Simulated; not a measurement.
**Geometry relaxation, with input and output: TaN (part 3 of 3)**

TaN (slab, 32 atoms in the cell); DFT PBE+D3(BJ), scalar-relativistic, plane waves, PAW, no spin polarisation; cutoff 420 eV, 4×3×1 k-mesh, Gaussian smearing of 0.1 eV. The structure derives from an entry of the Crystallography Open Database. The input holds or restrains some coordinates. It belongs to a series of runs on one base structure; here: clean slab, lower planes held.

## Trajectory as extended XYZ (Å, eV, eV/Å), 6 frames, from step=1 to step=6
```
32
Lattice="5.8570 0.0000 0.0000 -2.9285 7.6762 0.0000 0.0000 0.0000 22.0280" Properties=species:S:1:pos:R:3:forces:R:3 step=1 energy=-165089.06721
Ta   -1.4643    7.1537    8.0000   -0.0051   0.2864   0.2848
Ta    0.0000    3.3156    8.0000   -0.0051   0.2864   0.2848
Ta    1.4643    7.1537    8.0000   -0.0051   0.2864   0.2848
Ta    2.9285    3.3156    8.0000   -0.0051   0.2864   0.2848
N     2.9285    5.5140    8.3173    0.0037  -0.5143   0.4109
N     4.3928    1.6759    8.3173    0.0037  -0.5143   0.4109
N     0.0000    5.5140    8.3173    0.0037  -0.5143   0.4109
N     1.4643    1.6759    8.3173    0.0037  -0.5143   0.4109
Ta   -1.4643    4.9915    9.9036    0.0022   0.1287  -0.5331
Ta    0.0000    1.1534    9.9036    0.0022   0.1287  -0.5331
Ta    1.4643    4.9915    9.9036    0.0022   0.1287  -0.5331
Ta    2.9285    1.1534    9.9036    0.0022   0.1287  -0.5331
N     2.9285    3.3517   10.2208    0.0011   0.0177  -0.5896
N     1.4643    7.1898   10.2208    0.0011   0.0177  -0.5896
N     0.0000    3.3517   10.2208    0.0011   0.0177  -0.5896
N    -1.4643    7.1898   10.2208    0.0011   0.0177  -0.5896
Ta    4.3928    2.8292   11.8072   -0.0006   0.3519   1.1728
Ta    2.9285    6.6673   11.8072   -0.0006   0.3519   1.1728
Ta    1.4643    2.8292   11.8072   -0.0006   0.3519   1.1728
Ta    0.0000    6.6673   11.8072   -0.0006   0.3519   1.1728
N     2.9285    1.1895   12.1244   -0.0066  -0.2151  -0.0242
N     1.4643    5.0276   12.1244   -0.0066  -0.2151  -0.0242
N     0.0000    1.1895   12.1244   -0.0066  -0.2151  -0.0242
N    -1.4643    5.0276   12.1244   -0.0066  -0.2151  -0.0242
Ta    4.3928    0.6670   13.7108    0.0048  -1.4983   0.1993
Ta    2.9285    4.5051   13.7108    0.0048  -1.4983   0.1993
Ta    1.4643    0.6670   13.7108    0.0048  -1.4983   0.1993
Ta    0.0000    4.5051   13.7108    0.0048  -1.4983   0.1993
N     0.0000    6.7034   14.0280    0.0005   1.4432  -0.9208
N     1.4643    2.8653   14.0280    0.0005   1.4432  -0.9208
N     2.9285    6.7034   14.0280    0.0005   1.4432  -0.9208
N     4.3928    2.8653   14.0280    0.0005   1.4432  -0.9208
32
Lattice="5.8570 0.0000 0.0000 -2.9285 7.6762 0.0000 0.0000 0.0000 22.0280" Properties=species:S:1:pos:R:3:forces:R:3 step=2 energy=-165089.61081
Ta   -1.4643    7.1537    8.0000    0.0015   0.2855   0.3364
Ta    0.0000    3.3156    8.0000    0.0015   0.2855   0.3364
Ta    1.4643    7.1537    8.0000    0.0015   0.2855   0.3364
Ta    2.9285    3.3156    8.0000    0.0015   0.2855   0.3364
N     2.9285    5.5140    8.3173   -0.0001  -0.5300   0.4839
N     4.3928    1.6759    8.3173   -0.0001  -0.5300   0.4839
N     0.0000    5.5140    8.3173   -0.0001  -0.5300   0.4839
N     1.4643    1.6759    8.3173   -0.0001  -0.5300   0.4839
Ta   -1.4643    4.9915    9.9036   -0.0024   0.3762  -0.2852
Ta    0.0000    1.1534    9.9036   -0.0024   0.3762  -0.2852
Ta    1.4643    4.9915    9.9036   -0.0024   0.3762  -0.2852
Ta    2.9285    1.1534    9.9036   -0.0024   0.3762  -0.2852
N     2.9285    3.3517   10.2208   -0.0071   0.1652  -0.3962
N     1.4643    7.1898   10.2208   -0.0071   0.1652  -0.3962
N     0.0000    3.3517   10.2208   -0.0071   0.1652  -0.3962
N    -1.4643    7.1898   10.2208   -0.0071   0.1652  -0.3962
Ta    4.3926    2.8721   11.8505    0.0098  -0.2869  -0.2623
Ta    2.9283    6.7102   11.8505    0.0098  -0.2869  -0.2623
Ta    1.4641    2.8721   11.8505    0.0098  -0.2869  -0.2623
Ta   -0.0002    6.7102   11.8505    0.0098  -0.2869  -0.2623
N     2.9282    1.2150   12.1358    0.0139  -0.0641   0.0759
N     1.4639    5.0531   12.1358    0.0139  -0.0641   0.0759
N    -0.0004    1.2150   12.1358    0.0139  -0.0641   0.0759
N    -1.4646    5.0531   12.1358    0.0139  -0.0641   0.0759
Ta    4.3930    0.6694   13.7206   -0.0081  -0.8005   0.0382
Ta    2.9288    4.5075   13.7206   -0.0081  -0.8005   0.0382
Ta    1.4645    0.6694   13.7206   -0.0081  -0.8005   0.0382
Ta    0.0002    4.5075   13.7206   -0.0081  -0.8005   0.0382
N     0.0003    6.7855   13.9810   -0.0075   0.8548   0.0087
N     1.4645    2.9474   13.9810   -0.0075   0.8548   0.0087
N     2.9288    6.7855   13.9810   -0.0075   0.8548   0.0087
N     4.3930    2.9474   13.9810   -0.0075   0.8548   0.0087
32
Lattice="5.8570 0.0000 0.0000 -2.9285 7.6762 0.0000 0.0000 0.0000 22.0280" Properties=species:S:1:pos:R:3:forces:R:3 step=3 energy=-165089.77136
Ta   -1.4643    7.1537    8.0000    0.0046   0.2614   0.3335
Ta    0.0000    3.3156    8.0000    0.0046   0.2614   0.3335
Ta    1.4643    7.1537    8.0000    0.0046   0.2614   0.3335
Ta    2.9285    3.3156    8.0000    0.0046   0.2614   0.3335
N     2.9285    5.5140    8.3173   -0.0029  -0.4934   0.4517
N     4.3928    1.6759    8.3173   -0.0029  -0.4934   0.4517
N     0.0000    5.5140    8.3173   -0.0029  -0.4934   0.4517
N     1.4643    1.6759    8.3173   -0.0029  -0.4934   0.4517
Ta   -1.4643    4.9915    9.9036    0.0026  -0.0135  -0.3763
Ta    0.0000    1.1534    9.9036    0.0026  -0.0135  -0.3763
Ta    1.4643    4.9915    9.9036    0.0026  -0.0135  -0.3763
Ta    2.9285    1.1534    9.9036    0.0026  -0.0135  -0.3763
N     2.9285    3.3517   10.2208   -0.0010  -0.0241  -0.3877
N     1.4643    7.1898   10.2208   -0.0010  -0.0241  -0.3877
N     0.0000    3.3517   10.2208   -0.0010  -0.0241  -0.3877
N    -1.4643    7.1898   10.2208   -0.0010  -0.0241  -0.3877
Ta    4.3937    2.8229   11.8360   -0.0099   0.0992  -0.3783
Ta    2.9295    6.6610   11.8360   -0.0099   0.0992  -0.3783
Ta    1.4652    2.8229   11.8360   -0.0099   0.0992  -0.3783
Ta    0.0009    6.6610   11.8360   -0.0099   0.0992  -0.3783
N     2.9295    1.1630   12.1323   -0.0007   0.1887   0.0895
N     1.4652    5.0012   12.1323   -0.0007   0.1887   0.0895
N     0.0009    1.1630   12.1323   -0.0007   0.1887   0.0895
N    -1.4633    5.0012   12.1323   -0.0007   0.1887   0.0895
Ta    4.3925    0.6005   13.7102    0.0022  -0.1134  -0.0942
Ta    2.9282    4.4386   13.7102    0.0022  -0.1134  -0.0942
Ta    1.4640    0.6005   13.7102    0.0022  -0.1134  -0.0942
Ta   -0.0003    4.4386   13.7102    0.0022  -0.1134  -0.0942
N    -0.0007    6.7985   13.9507    0.0052   0.0947   0.3611
N     1.4635    2.9604   13.9507    0.0052   0.0947   0.3611
N     2.9278    6.7985   13.9507    0.0052   0.0947   0.3611
N     4.3920    2.9604   13.9507    0.0052   0.0947   0.3611
32
Lattice="5.8570 0.0000 0.0000 -2.9285 7.6762 0.0000 0.0000 0.0000 22.0280" Properties=species:S:1:pos:R:3:forces:R:3 step=4 energy=-165089.80686
Ta   -1.4643    7.1537    8.0000    0.0027   0.2643   0.3096
Ta    0.0000    3.3156    8.0000    0.0027   0.2643   0.3096
Ta    1.4643    7.1537    8.0000    0.0027   0.2643   0.3096
Ta    2.9285    3.3156    8.0000    0.0027   0.2643   0.3096
N     2.9285    5.5140    8.3173   -0.0023  -0.5032   0.4632
N     4.3928    1.6759    8.3173   -0.0023  -0.5032   0.4632
N     0.0000    5.5140    8.3173   -0.0023  -0.5032   0.4632
N     1.4643    1.6759    8.3173   -0.0023  -0.5032   0.4632
Ta   -1.4643    4.9915    9.9036    0.0026   0.2049  -0.3886
Ta    0.0000    1.1534    9.9036    0.0026   0.2049  -0.3886
Ta    1.4643    4.9915    9.9036    0.0026   0.2049  -0.3886
Ta    2.9285    1.1534    9.9036    0.0026   0.2049  -0.3886
N     2.9285    3.3517   10.2208   -0.0021   0.0666  -0.3976
N     1.4643    7.1898   10.2208   -0.0021   0.0666  -0.3976
N     0.0000    3.3517   10.2208   -0.0021   0.0666  -0.3976
N    -1.4643    7.1898   10.2208   -0.0021   0.0666  -0.3976
Ta    4.3932    2.8455   11.8299   -0.0008  -0.0298  -0.0445
Ta    2.9290    6.6837   11.8299   -0.0008  -0.0298  -0.0445
Ta    1.4647    2.8455   11.8299   -0.0008  -0.0298  -0.0445
Ta    0.0004    6.6837   11.8299   -0.0008  -0.0298  -0.0445
N     2.9294    1.1984   12.1419   -0.0017  -0.0416  -0.1017
N     1.4651    5.0365   12.1419   -0.0017  -0.0416  -0.1017
N     0.0009    1.1984   12.1419   -0.0017  -0.0416  -0.1017
N    -1.4634    5.0365   12.1419   -0.0017  -0.0416  -0.1017
Ta    4.3929    0.6183   13.7030    0.0021   0.0631   0.1938
Ta    2.9287    4.4564   13.7030    0.0021   0.0631   0.1938
Ta    1.4644    0.6183   13.7030    0.0021   0.0631   0.1938
Ta    0.0002    4.4564   13.7030    0.0021   0.0631   0.1938
N     0.0002    6.8350   13.9744   -0.0006  -0.0246  -0.0349
N     1.4644    2.9969   13.9744   -0.0006  -0.0246  -0.0349
N     2.9287    6.8350   13.9744   -0.0006  -0.0246  -0.0349
N     4.3929    2.9969   13.9744   -0.0006  -0.0246  -0.0349
32
Lattice="5.8570 0.0000 0.0000 -2.9285 7.6762 0.0000 0.0000 0.0000 22.0280" Properties=species:S:1:pos:R:3:forces:R:3 step=5 energy=-165089.81147
Ta   -1.4643    7.1537    8.0000    0.0028   0.2624   0.3109
Ta    0.0000    3.3156    8.0000    0.0028   0.2624   0.3109
Ta    1.4643    7.1537    8.0000    0.0028   0.2624   0.3109
Ta    2.9285    3.3156    8.0000    0.0028   0.2624   0.3109
N     2.9285    5.5140    8.3173   -0.0022  -0.5016   0.4611
N     4.3928    1.6759    8.3173   -0.0022  -0.5016   0.4611
N     0.0000    5.5140    8.3173   -0.0022  -0.5016   0.4611
N     1.4643    1.6759    8.3173   -0.0022  -0.5016   0.4611
Ta   -1.4643    4.9915    9.9036    0.0017   0.1784  -0.3623
Ta    0.0000    1.1534    9.9036    0.0017   0.1784  -0.3623
Ta    1.4643    4.9915    9.9036    0.0017   0.1784  -0.3623
Ta    2.9285    1.1534    9.9036    0.0017   0.1784  -0.3623
N     2.9285    3.3517   10.2208   -0.0028   0.0487  -0.3816
N     1.4643    7.1898   10.2208   -0.0028   0.0487  -0.3816
N     0.0000    3.3517   10.2208   -0.0028   0.0487  -0.3816
N    -1.4643    7.1898   10.2208   -0.0028   0.0487  -0.3816
Ta    4.3931    2.8427   11.8319    0.0003   0.0126  -0.0096
Ta    2.9288    6.6808   11.8319    0.0003   0.0126  -0.0096
Ta    1.4646    2.8427   11.8319    0.0003   0.0126  -0.0096
Ta    0.0003    6.6808   11.8319    0.0003   0.0126  -0.0096
N     2.9291    1.1952   12.1384    0.0004  -0.0260   0.0197
N     1.4648    5.0333   12.1384    0.0004  -0.0260   0.0197
N     0.0006    1.1952   12.1384    0.0004  -0.0260   0.0197
N    -1.4637    5.0333   12.1384    0.0004  -0.0260   0.0197
Ta    4.3930    0.6170   13.7152    0.0003   0.0196  -0.0227
Ta    2.9287    4.4551   13.7152    0.0003   0.0196  -0.0227
Ta    1.4644    0.6170   13.7152    0.0003   0.0196  -0.0227
Ta    0.0002    4.4551   13.7152    0.0003   0.0196  -0.0227
N     0.0001    6.8302   13.9784   -0.0004   0.0059  -0.0157
N     1.4643    2.9921   13.9784   -0.0004   0.0059  -0.0157
N     2.9286    6.8302   13.9784   -0.0004   0.0059  -0.0157
N     4.3929    2.9921   13.9784   -0.0004   0.0059  -0.0157
32
Lattice="5.8570 0.0000 0.0000 -2.9285 7.6762 0.0000 0.0000 0.0000 22.0280" Properties=species:S:1:pos:R:3:forces:R:3 step=6 energy=-165089.81147
Ta   -1.4643    7.1537    8.0000    0.0028   0.2624   0.3111
Ta    0.0000    3.3156    8.0000    0.0028   0.2624   0.3111
Ta    1.4643    7.1537    8.0000    0.0028   0.2624   0.3111
Ta    2.9285    3.3156    8.0000    0.0028   0.2624   0.3111
N     2.9285    5.5140    8.3173   -0.0022  -0.5017   0.4611
N     4.3928    1.6759    8.3173   -0.0022  -0.5017   0.4611
N     0.0000    5.5140    8.3173   -0.0022  -0.5017   0.4611
N     1.4643    1.6759    8.3173   -0.0022  -0.5017   0.4611
Ta   -1.4643    4.9915    9.9036    0.0017   0.1784  -0.3623
Ta    0.0000    1.1534    9.9036    0.0017   0.1784  -0.3623
Ta    1.4643    4.9915    9.9036    0.0017   0.1784  -0.3623
Ta    2.9285    1.1534    9.9036    0.0017   0.1784  -0.3623
N     2.9285    3.3517   10.2208   -0.0028   0.0488  -0.3816
N     1.4643    7.1898   10.2208   -0.0028   0.0488  -0.3816
N     0.0000    3.3517   10.2208   -0.0028   0.0488  -0.3816
N    -1.4643    7.1898   10.2208   -0.0028   0.0488  -0.3816
Ta    4.3931    2.8427   11.8319    0.0003   0.0125  -0.0098
Ta    2.9288    6.6808   11.8319    0.0003   0.0125  -0.0098
Ta    1.4646    2.8427   11.8319    0.0003   0.0125  -0.0098
Ta    0.0003    6.6808   11.8319    0.0003   0.0125  -0.0098
N     2.9291    1.1952   12.1384    0.0004  -0.0259   0.0194
N     1.4648    5.0333   12.1384    0.0004  -0.0259   0.0194
N     0.0006    1.1952   12.1384    0.0004  -0.0259   0.0194
N    -1.4637    5.0333   12.1384    0.0004  -0.0259   0.0194
Ta    4.3930    0.6170   13.7152    0.0003   0.0195  -0.0225
Ta    2.9287    4.4551   13.7152    0.0003   0.0195  -0.0225
Ta    1.4644    0.6170   13.7152    0.0003   0.0195  -0.0225
Ta    0.0002    4.4551   13.7152    0.0003   0.0195  -0.0225
N     0.0001    6.8302   13.9784   -0.0004   0.0061  -0.0154
N     1.4643    2.9921   13.9784   -0.0004   0.0061  -0.0154
N     2.9286    6.8302   13.9784   -0.0004   0.0061  -0.0154
N     4.3929    2.9921   13.9784   -0.0004   0.0061  -0.0154
```

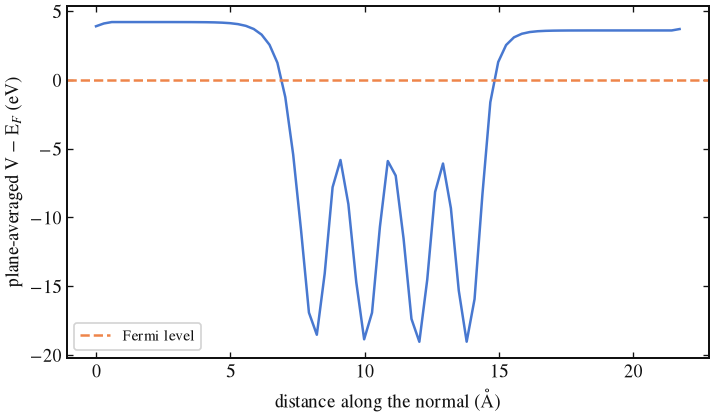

Plane average of the electrostatic potential energy of an electron across the cell, from the Fermi level. The vacuum level lies 3.60 eV above the Fermi level on the upper side and 4.21 eV on the lower.

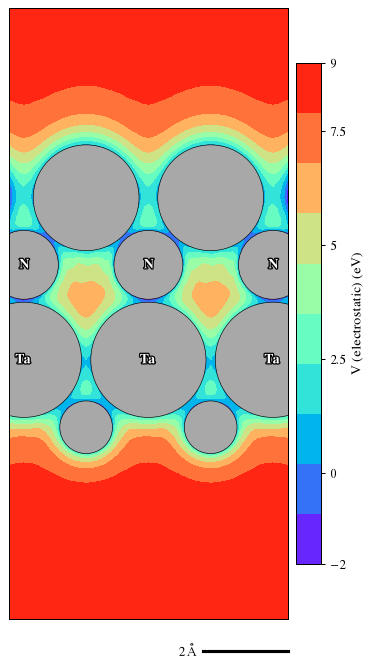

Electrostatic potential (local pseudopotential plus Hartree) felt by an electron on the (010) plane of the calculation cell, a cut from vacuum to vacuum. Grey discs, where drawn, cover atomic cores. The fields are those of the smooth PAW valence density.

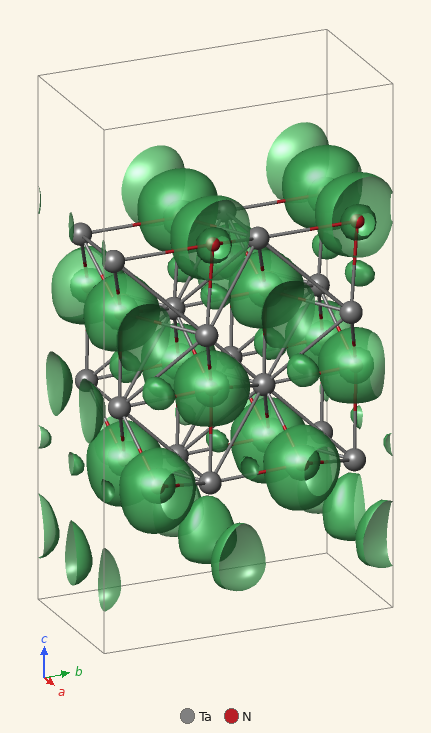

Isosurface of the electron localisation function at 0.65 (green), seen slightly off an axis. Core shells and regions of very low density are left out. Sticks mark near contacts. Profiles from the grid: Ta–N (2.09 Å): the ELF is about 0.30 at the midpoint (no shared pair; the contact is polar). Ta–Ta (2.88 Å): the ELF is about 0.30 at the midpoint; no shared electron pair.

## Results in brief

```tsv
quantity	value
outcome	converged under the restraints of the input
electrons treated	288
free energy	−165089.8115 eV
work function, top face	3.60 eV
work function, bottom face	4.21 eV
Fermi energy	4.542 eV
gap on the k-point mesh	none (metallic)
final volume	990.38 Å³
work function (upper face)	3.60 eV
largest force (length of the vector) at the end, held atoms and coordinates included	0.681 eV/Å
wall time	4.5 min (CPU time 18 min)
peak memory	3.5 GiB
```

## Notes

Warnings of the run: the k-point mesh lowers the symmetry that the run can use; the exchange-correlation potential is rough where the density is thin. Spin–orbit coupling is left out, which matters for Ta.
